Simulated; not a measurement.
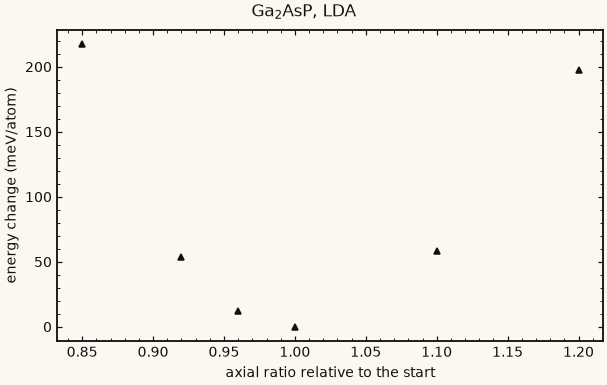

The figure shows the energy change against relative axial ratio for Ga₂AsP, space group R3m (No. 160).

Cell as given: a = 6.807 Å, b = 6.807 Å, c = 6.807 Å, α = 33.56°, β = 33.56°, γ = 33.56°; 4 atoms.

How it was computed, with an electronic-structure code: deformation of a crystal at fixed volume, lengths along the axis scaled against those across it, fractional coordinates fixed, by plane-wave density functional theory with PAW datasets, free energies less that of the undisturbed cell; scalar-relativistic. Level: LDA, no spin polarisation.

wave cutoff 420 eV; k mesh 12×12×12; occupations Gaussian; smearing width 0.05 eV; k shift (0, 0, 0) (mesh steps); start as given; path axial; axis direction (0, 0, 1) (Cartesian unit vector).

Give the values behind the plot as a table.

```
axial ratio relative to the start  energy change (meV/atom)
                             0.85                       217
                             0.92                        53
                             0.96                        12
                             1.00                         0
                             1.10                        58
                             1.20                       198
```

Note: gap closes along the scan on a mesh chosen for the insulator; reference crystal is not relaxed; the atomic fractions, and in a volume scan the shape, are frozen while scaling, which makes layered, chain and framework solids too stiff.

Timing: 6 of the runs behind this (LDA single point; inputs of 4 atoms) took 87 s to 1.7 min of wall time each (median 97 s), on one thread of AMD EPYC (Zen 3). Launch command: `dft run input.yaml --threads 1 --pin off --max-ram 2560MiB --backend cpu --events-out ev --progress --plain --runs-dir out`. The hosts were shared, so the times are rough. The program was a development build.
